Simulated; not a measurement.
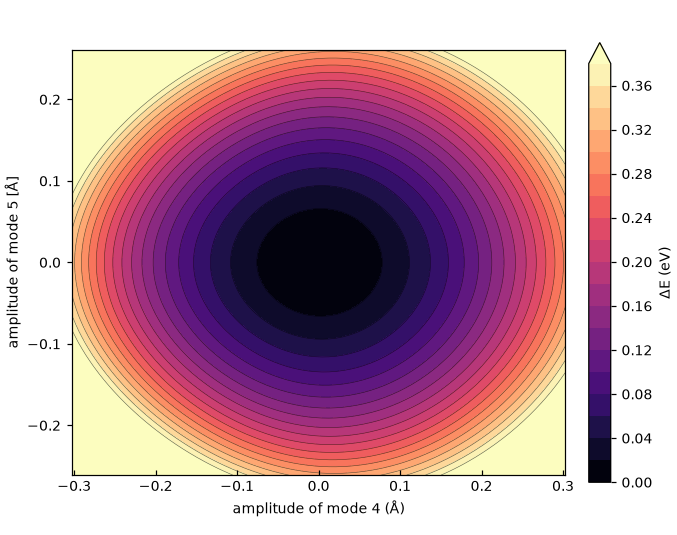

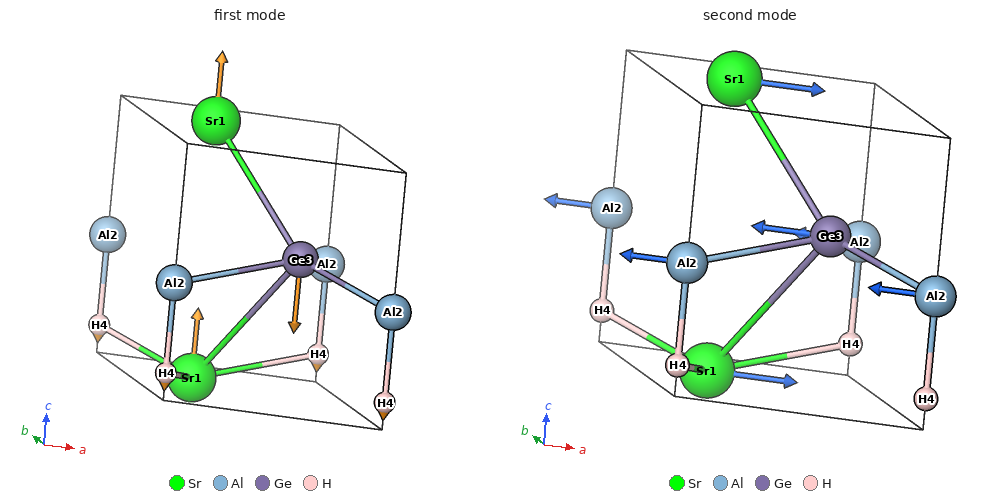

Energy landscape of SrAlGeH (P3m1, No. 156; 4 atoms in the cell). The energy is mapped over two normal modes frozen in (zone-centre modes of the 4-atom cell of this scan). Coordinates scanned: (1) amplitude of mode 4 (116 cm⁻¹), largest displacement; (2) amplitude of mode 5 (120 cm⁻¹), largest displacement. Nothing is relaxed (the cell and all other modes fixed). The scan uses a 5 × 5 grid; 15 points were computed and 10 follow by symmetry. Points are written as (first, second). Energies: eV per cell, counted from the lowest grid point. These are results of DFT PBE, scalar-relativistic, plane waves, PAW, not measurements. Settings: cutoff 520 eV, k-mesh 9×9×6 in the order of the run's cell vectors, gaussian smearing 0.05 eV, no spin polarisation.

In the figure: filled contours, one colour for all values above the top of the scale. Between grid points the surface is interpolated. The second picture is the structure at the lowest point

### Summarise what can be read from the map.

The lowest grid point is at (0.000 Å, 0.00 Å). It is the only kind of minimum in the scanned range. The highest grid point, (−0.303 Å, −0.26 Å), lies 0.85 eV above the lowest. The gap on the k-mesh is 0.7 eV at the lowest point and runs from 0.5 to 0.9 eV over the map.

Each point was launched as `dft run input.yaml --threads 1 --pin off --max-ram 2048MiB --backend cpu --events-out ev --progress --plain --runs-dir out`. Time for the 15 points that were run: 10 min on 1 thread of Arm Neoverse V1, with other jobs on the host.
